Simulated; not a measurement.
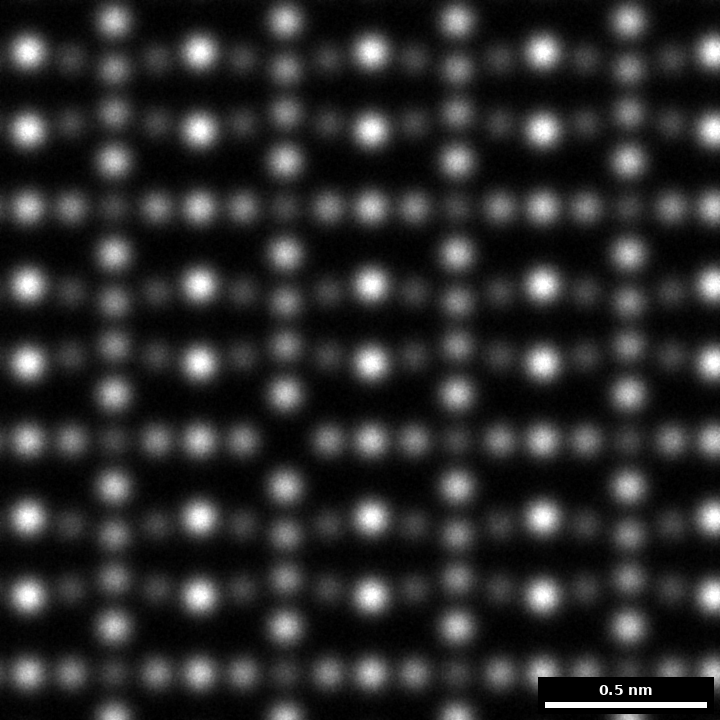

Z-contrast image of Ta (P-42_1m, No. 113) along [110]. Simulated incoherent Z contrast: every atom adds Z^1.7 spread by a probe of 0.81 Å full width; channelling and multiple scattering are left out. The probe carries 25 % of its weight in a tail 2.5 times as wide. Shot noise was added.

The sample is 1 repeat (14.5 Å) thick. One point defect was put into the perfect crystal, without relaxing the atoms around it. Brightness is counted from the darkest point of the image. Host structure: the end point of a relaxation with DFT PBE, scalar-relativistic, plane waves, PAW.

Where is the defect (in Å from the left and the top edge), and what does its contrast suggest?

Answer. At about 9 Å from the left and 14 Å from the top. The column has all but vanished there, which points to a vacancy or a much lighter atom. The column holds 1 atom (Ta) through the sample, and one Ta atom is missing, so its peak vanishes.

Timing: the PBE cell relaxation behind this (30 atoms in its input) took 5.8 min of wall time on 4 threads (processor not recorded). The program was a development build.
